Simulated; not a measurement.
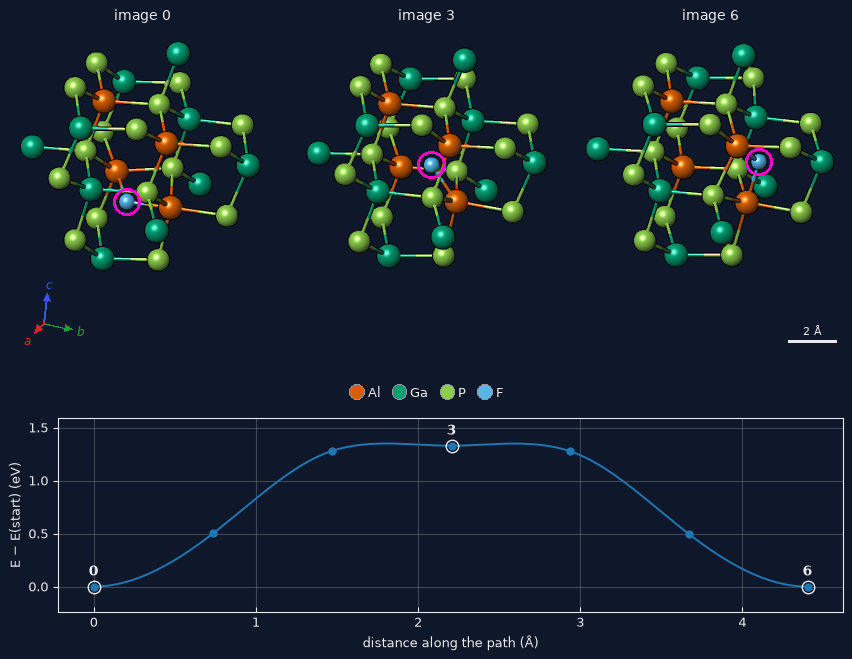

A search for the minimum-energy path of a defect cell of composition Al4Ga4P8F (cell charge −1) (17 atoms in the cell) by the nudged elastic band. Images are numbered from 0 (start) to 6 (end). Style: ball-and-stick. Shown: the atoms within 5.4 Å of the middle of the path, slightly off an axis. The moving atom is ringed, with any periodic copies. Bonds to atoms that aren't drawn are left out.

Computed with an electronic-structure code, DFT PBE, scalar-relativistic, plane waves, PAW.

The input:
```yaml
crystal:
  lattice:
    - [3.8960751457, 3.8960751457, 5.5019999399]
    - [3.8960751457, -3.8960751457, -5.5019999399]
    - [-3.8960751457, 3.8960751457, -5.5019999399]
  atoms:
    - { symbol: Al, position: [0.4978464229, 0.4990305268, 0.5000002592] }
    - { symbol: Al, position: [0.4669803189, -0.0452526901, -0.0134210426] }
    - { symbol: Al, position: [0.0021421736, 0.0033271361, 0.4999997408] }
    - { symbol: Al, position: [0.0330464029, 0.5208042466, -0.0134318777] }
    - { symbol: Ga, position: [-0.0159375556, 0.489959181, 0.4728496037] }
    - { symbol: Ga, position: [0.000697095, 0.0072080811, 0.0067354893] }
    - { symbol: Ga, position: [0.4992821805, 0.0072089897, 0.5053220851] }
    - { symbol: Ga, position: [0.5159221914, 0.489963121, 0.0047145916] }
    - { symbol: P, position: [0.7499899745, 0.8778005178, 0.6266200503] }
    - { symbol: P, position: [0.750004767, 0.3497803607, 0.0985822775] }
    - { symbol: P, position: [0.2499953373, 0.3750916881, 0.6239148249] }
    - { symbol: P, position: [0.2500046627, 0.8908839219, 0.1396903564] }
    - { symbol: P, position: [0.2607510383, 0.3755785692, 0.1304216746] }
    - { symbol: P, position: [0.2392340515, 0.8708421954, 0.6136400228] }
    - { symbol: P, position: [0.75601605, 0.8708449748, 0.13042205] }
    - { symbol: P, position: [0.7439712047, 0.3755779843, 0.6136371989] }
    - { symbol: F, position: [0.2499954015, 0.6490174142, 0.8978354204] }
total_charge: -1
basis:
  ecutwfc: 420
  xc_grid: 2
kpoints:
  mp_grid: { grid: [3, 3, 3], shift: [0.0, 0.0, 0.0] }
hamiltonian:
  xc: pbe
scf:
  occupations: { method: gaussian, width: 0.02 }
output:
  forces: true
neb:
  images: 5
  f_tol: 0.05
  max_iterations: 70
  order_check: false
  final_atoms:
    - { symbol: Al, position: [0.5021535771, 0.4999997408, 0.5009694732] }
    - { symbol: Al, position: [0.5330196811, 0.0134210426, 0.0452526901] }
    - { symbol: Al, position: [-0.0330464029, 0.0134318777, 0.4791957534] }
    - { symbol: Al, position: [-0.0021421736, 0.5000002592, -0.0033271361] }
    - { symbol: Ga, position: [0.0159375556, 0.5271503963, 0.510040819] }
    - { symbol: Ga, position: [-0.000697095, -0.0067354893, -0.0072080811] }
    - { symbol: Ga, position: [0.4840778086, -0.0047145916, 0.510036879] }
    - { symbol: Ga, position: [0.5007178195, 0.4946779149, -0.0072089897] }
    - { symbol: P, position: [0.7392489617, 0.8695783254, 0.6244214308] }
    - { symbol: P, position: [0.7607659485, 0.3863599772, 0.1291578046] }
    - { symbol: P, position: [0.2560287953, 0.3863628011, 0.6244220157] }
    - { symbol: P, position: [0.24398395, 0.86957795, 0.1291550252] }
    - { symbol: P, position: [0.2500100255, 0.3733799497, 0.1221994822] }
    - { symbol: P, position: [0.249995233, 0.9014177225, 0.6502196393] }
    - { symbol: P, position: [0.7499953373, 0.8603096436, 0.1091160781] }
    - { symbol: P, position: [0.7500046627, 0.3760851751, 0.6249083119] }
    - { symbol: F, position: [0.7500045985, 1.1021645796, 1.3509825858] }
```

Command:
```bash
dft run input.yaml --threads 4 --pin off --max-ram 10240MiB --backend cpu --events-out ev --progress --plain --runs-dir out
```

What happens along the path, and what is the barrier?

The two ends have the same energy, and the highest point, image 3, lies 1.33 eV above the start. The F atom travels furthest, 3.55 Å from end to end, roughly along [1 1 1], on a path that bends up to 0.86 Å away from the straight line. At the highest image its nearest neighbour (Al) is 1.87 Å away, against 1.95 Å at the start, and the surrounding atoms stand up to 0.28 Å off the mean of their end positions. The band is converged.

Limits of the set-up: the periodic images lie only 7.8 Å apart, so the values are limited by the cell's size; the cell is charged, on a uniform background, and energies carry no finite-size correction.

Cost: 21 min on 4 threads of Arm Neoverse V1, on a shared host, peak memory 2.2 GiB.
